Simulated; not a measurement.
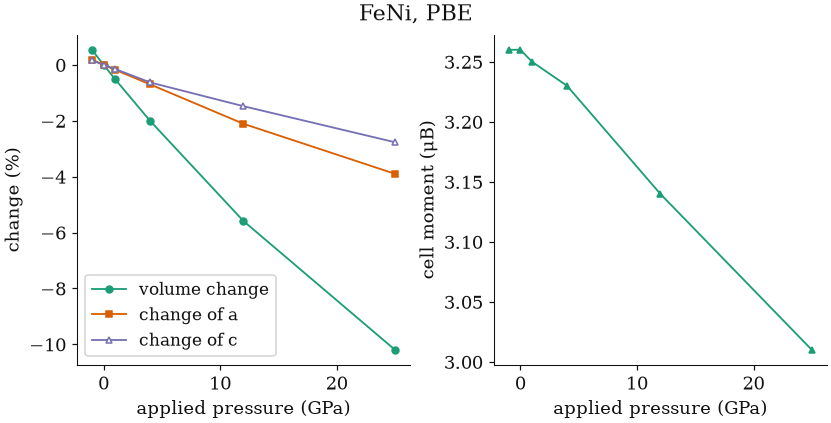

The picture above shows the volume change, change of a, change of c and cell moment against applied pressure for FeNi, space group P4/mmm (No. 123).

The given structure:
```xyz
2
Lattice="2.5141 0.0000 0.0000 0.0000 2.5141 0.0000 0.0000 0.0000 3.5801" Properties=species:S:1:pos:R:3 pbc="T T T"
Fe    0.0000    0.0000    0.0000
Ni    1.2571    1.2571    1.7900
```

How it was computed, with an electronic-structure code: volume, enthalpy and cell of a crystal along a series of hydrostatic pressures at zero temperature, keeping its symmetry; changes are against the given cell; the k mesh follows the cell and the gap; plane waves with PAW datasets, Γ-centred k mesh. Level: PBE, collinear spin. The state reached is ferromagnetic.

| setting | value |
| --- | --- |
| wave cutoff | 420 eV |
| occupations | Gaussian |
| k mesh at zero pressure | 16×16×12 |
| smearing width at zero pressure | 0.1 eV |

The change of b equals the change of a.

What does the volume change do across the range?

It falls from 0.54 % at applied pressure −1 GPa to −10.20 % at 25 GPa.

What does the change of a do across the range?

It falls from 0.19 % at applied pressure −1 GPa to −3.90 % at 25 GPa.

Time and hardware: 6 timed runs behind this (inputs of 2 atoms) took 92 s to 2.9 min of wall time each (median 2.3 min), on one thread (processor not recorded). For example: PBE cell relaxation, 2.9 min. The program was a development build.
